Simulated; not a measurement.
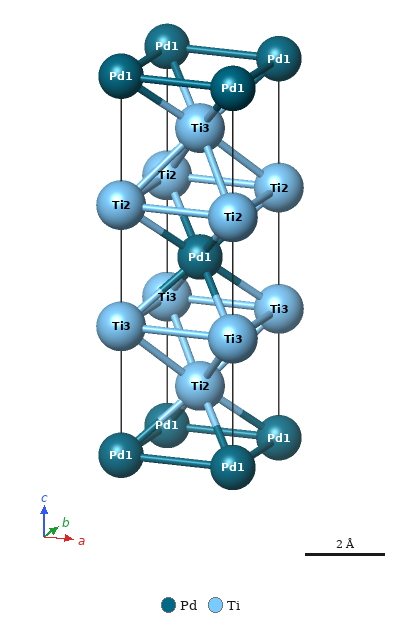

The structure (ball-and-stick view of the cell 2 times as large as that of the calculation, set on its symmetry axes, seen slightly off an axis; atoms are numbered from 1 in the order of the input).

**Ti₂Pd: one change and its effect**

System: Ti₂Pd (I4/mmm, 3 atoms in the cell).
Method of run 1: Kohn-Sham DFT of a periodic cell, LDA, built-in PAW, no spin polarisation.

The structure derives from an entry of the Crystallography Open Database. Text and figures count atoms from 1; the logs count them from 0 in places.

**Input file, run 1**
```yaml
crystal:
  lattice:
    - [-1.545, 1.545, 5.027]
    - [1.545, -1.545, 5.027]
    - [1.545, 1.545, -5.027]
  atoms:
    - { symbol: Pd, position: [0.0, 0.0, 0.0] }
    - { symbol: Ti, position: [0.66, 0.66, 0.0] }
    - { symbol: Ti, position: [0.34, 0.34, 0.0] }
hamiltonian:
  xc: lda
  pseudopotentials: { kind: paw }
kpoints:
  mp_grid: { grid: [12, 12, 12] }
scf:
  occupations: { method: fermi_dirac, width: 0.05 }
output:
  forces: true
  stress: true
  eigenvalues: true
```

Launched with:
```bash
dft run input.yaml --threads 2 --pin off --max-ram 5632MiB --backend cpu --events-out ev --progress --plain --runs-dir out
```

Hardware: 2 threads of Intel Xeon @ 2.50GHz (Skylake/Cascade Lake), 189 GiB of memory available, shared host.

**Output, shortened to warnings, some set-up lines, iterations and results (run 1)**
```
Basis set: ecut = 420 eV, 957 PW (Γ), FFT grids on a1+a3, a2+a3, a3
Symmetry: 16 space group operations
k-points: 163 of 1728
Initial density: superposition of atomic densities (neutral atoms: chi_scale 0, normalization atom), corrected by the library's trained network
[...]
SCF iter   1: F=—  HF=-11746.539863 eV  |F-HF|=—  |Δ(HF+E_count)|=         —  Δρ=9.26e-3  dr2=4.10e-2  ethr=1.77e-3  ⟨swp⟩=4.0  Hψ=14559  notcnv=0
SCF iter   2: F=—  HF=-11746.534280 eV  |F-HF|=—  |Δ(HF+E_count)|=   5.58e-3  Δρ=4.51e-3  dr2=1.54e-2  ethr=9.76e-5  ⟨swp⟩=2.5  Hψ=7230  notcnv=0
SCF iter   3: F=—  HF=-11746.531407 eV  |F-HF|=—  |Δ(HF+E_count)|=   2.87e-3  Δρ=1.25e-3  dr2=2.20e-3  ethr=3.67e-5  ⟨swp⟩=1.9  Hψ=5246  notcnv=0
SCF iter   4: F=—  HF=-11746.530899 eV  |F-HF|=—  |Δ(HF+E_count)|=   5.08e-4  Δρ=2.76e-4  dr2=5.88e-5  ethr=5.23e-6  ⟨swp⟩=2.0  Hψ=5696  notcnv=0
SCF iter   5: F=—  HF=-11746.530886 eV  |F-HF|=—  |Δ(HF+E_count)|=   1.30e-5  Δρ=6.23e-5  dr2=1.20e-6  ethr=1.40e-7  ⟨swp⟩=2.0  Hψ=5304  notcnv=0
SCF iter   6: F=—  HF=-11746.530886 eV  |F-HF|=—  |Δ(HF+E_count)|=   1.78e-7  Δρ=1.88e-5  dr2=1.99e-7  ethr=2.38e-10  ⟨swp⟩=5.4  Hψ=16994  notcnv=0
SCF iter   7: F=-11746.530886 eV  HF=-11746.530886 eV  |F-HF|=2.04e-9  |Δ(HF+E_count)|=   3.82e-8  Δρ=3.50e-6  dr2=4.79e-9  ethr=2.38e-10  ⟨swp⟩=4.8  Hψ=14943  notcnv=0
SCF 1 converged in 7 iterations: F = -11746.530886 eV  dr2 = 4.79e-9
SCF converged after 7 iterations
Free energy (F): -11746.530886 eV
Harris-Foulkes:  -11746.530886 eV  (|F-HF|=2.04e-9)
Internal energy: -11746.512898 eV  (E = F + TS)
E sigma→0 (E₀):  -11746.521892 eV
Entropy (-TS):   -0.017988 eV (-5.996 meV/atom)
Fermi energy:    15.855166 eV
--- Per-component energies (eV) ---
  E_band       = -483.423787
  E_kinetic    = 1058.528565
  E_local      = -3657.775359  (includes V_loc(G=0)·N_el)
  E_nonlocal   = 243.853509
  E_hartree    = 1500.896508
  E_xc         = -362.185677
  E_vxc        = -456.136547  (∫ρ·V_xc dr)
  E_paw        = -5619.458988  (= ΣΔE_a)
  E_vpaw       = -673.684657  (= ΣTr[D̂ρ^β])
  E_aug_tail   = 0.000402  (compensation charges beyond the density's cutoff)
  E_ewald      = -4911.704493
  E_core_change = 1.332634  (= ΣΔE_core)
  E_smearing   = -0.017988  (= −TS)
  E_closure    = -0.000000  (closes the sum)
  Σ components = -11746.530886   (vs F -11746.530886, Δ=0.00e0)
--- Forces (eV/Å), atoms counted from 1 ---
  atom   1  Pd     0.00000000     0.00000000     0.00000000
  atom   2  Ti    -0.00000000    -0.00000000     0.54562771
  atom   3  Ti     0.00000000    -0.00000000    -0.54562771
  max |Σ_I F_I| component: 2.43e-17 eV/Å
--- Stress (GPa, compression-positive) ---
       -7.670086       0.000000       0.000000
        0.000000      -7.670086       0.000000
        0.000000       0.000000      -9.009691
  P = ⅓ Tr σ = -8.1166 GPa (-81.166 kbar)
```

Run 2 used a changed input.

**The two runs side by side**

| quantity | run 1 | run 2 |
| --- | --- | --- |
| outcome | converged | converged |
| free energy per atom (eV) | −3915.5103 | −3951.9344 |
| energy per atom, smearing taken to zero (eV) | −3915.5073 | −3951.9315 |
| gap on the mesh (eV) | 0.00 | 0.00 |
| pressure (GPa) | −8.12 | −3.41 |
| largest force (eV/Å) | 0.546 | 0.611 |
| SCF iterations | 7 | 7 |
| irreducible k-points | 163 | 163 |
| plane waves at Γ | 957 | 957 |
| wall time (shared host) | 13 s | 10 s |

What was changed in the input?

The change (lines with − go, lines with + come):
```diff
-  xc: lda
+  xc: pbesol
```

The total energies belong to different methods, so their difference says nothing on which is more stable or more accurate. The pressure goes from −8.12 to −3.41 GPa. The largest force goes from 0.546 to 0.611 eV/Å. The functional changes from LDA to PBEsol. Along LDA, PBEsol, PBE and RPBE the binding weakens and the preferred volume grows, so the same cell is under more pressure with the later ones. The number of SCF iterations is the same.

**Output, shortened to warnings, some set-up lines, iterations and results (run 2)**
```
Basis set: ecut = 420 eV, 957 PW (Γ), FFT grids on a1+a3, a2+a3, a3, exchange–correlation on 48×48×80 points (8 copies of the dense FFT grid, shifted against one another)
Symmetry: 16 space group operations
k-points: 163 of 1728
Initial density: superposition of atomic densities (neutral atoms: chi_scale 0, normalization atom), corrected by the library's trained network
[...]
SCF iter   1: F=—  HF=-11855.814455 eV  |F-HF|=—  |Δ(HF+E_count)|=         —  Δρ=9.04e-3  dr2=4.84e-2  ethr=1.77e-3  ⟨swp⟩=4.0  Hψ=14445  notcnv=0
SCF iter   2: F=—  HF=-11855.806741 eV  |F-HF|=—  |Δ(HF+E_count)|=   7.71e-3  Δρ=4.02e-3  dr2=1.68e-2  ethr=1.15e-4  ⟨swp⟩=2.6  Hψ=7388  notcnv=0
SCF iter   3: F=—  HF=-11855.803806 eV  |F-HF|=—  |Δ(HF+E_count)|=   2.94e-3  Δρ=1.16e-3  dr2=2.42e-3  ethr=4.00e-5  ⟨swp⟩=2.1  Hψ=5736  notcnv=0
SCF iter   4: F=—  HF=-11855.803299 eV  |F-HF|=—  |Δ(HF+E_count)|=   5.07e-4  Δρ=2.80e-4  dr2=8.42e-5  ethr=5.75e-6  ⟨swp⟩=2.0  Hψ=5690  notcnv=0
SCF iter   5: F=—  HF=-11855.803286 eV  |F-HF|=—  |Δ(HF+E_count)|=   1.27e-5  Δρ=7.50e-5  dr2=2.21e-6  ethr=2.00e-7  ⟨swp⟩=2.0  Hψ=5315  notcnv=0
SCF iter   6: F=—  HF=-11855.803286 eV  |F-HF|=—  |Δ(HF+E_count)|=   1.64e-7  Δρ=1.76e-5  dr2=1.42e-7  ethr=5.26e-9  ⟨swp⟩=2.5  Hψ=6931  notcnv=0
SCF iter   7: F=-11855.803286 eV  HF=-11855.803286 eV  |F-HF|=1.22e-9  |Δ(HF+E_count)|=   1.17e-8  Δρ=3.40e-6  dr2=4.88e-9  ethr=2.38e-10  ⟨swp⟩=4.5  Hψ=14765  notcnv=0
SCF 1 converged in 7 iterations: F = -11855.803286 eV  dr2 = 4.88e-9
SCF converged after 7 iterations
Free energy (F): -11855.803286 eV
Harris-Foulkes:  -11855.803286 eV  (|F-HF|=1.22e-9)
Internal energy: -11855.785788 eV  (E = F + TS)
E sigma→0 (E₀):  -11855.794537 eV
Entropy (-TS):   -0.017498 eV (-5.833 meV/atom)
Fermi energy:    16.050726 eV
--- Per-component energies (eV) ---
  E_band       = -479.010919
  E_kinetic    = 1058.461729
  E_local      = -3646.708605  (includes V_loc(G=0)·N_el)
  E_nonlocal   = 234.776782
  E_hartree    = 1499.714822
  E_xc         = -362.420114
  E_vxc        = -455.939947  (∫ρ·V_xc dr)
  E_paw        = -5728.487638  (= ΣΔE_a)
  E_vpaw       = -669.029192  (= ΣTr[D̂ρ^β])
  E_aug_tail   = 0.000436  (compensation charges beyond the density's cutoff)
  E_ewald      = -4911.704493
  E_core_change = 0.581293  (= ΣΔE_core)
  E_smearing   = -0.017498  (= −TS)
  E_closure    = 0.000000  (closes the sum)
  Σ components = -11855.803286   (vs F -11855.803286, Δ=0.00e0)
--- Forces (eV/Å), atoms counted from 1 ---
  atom   1  Pd     0.00000000     0.00000000     0.00000000
  atom   2  Ti    -0.00000000    -0.00000000     0.61120654
  atom   3  Ti     0.00000000    -0.00000000    -0.61120654
  max |Σ_I F_I| component: 2.22e-16 eV/Å
--- Stress (GPa, compression-positive) ---
       -2.959848       0.000000       0.000000
        0.000000      -2.959848       0.000000
        0.000000       0.000000      -4.310229
  P = ⅓ Tr σ = -3.4100 GPa (-34.100 kbar)
```

For run 1: The cell is under a tension of 8.1 GPa at this level, so it is not at its volume of zero pressure.
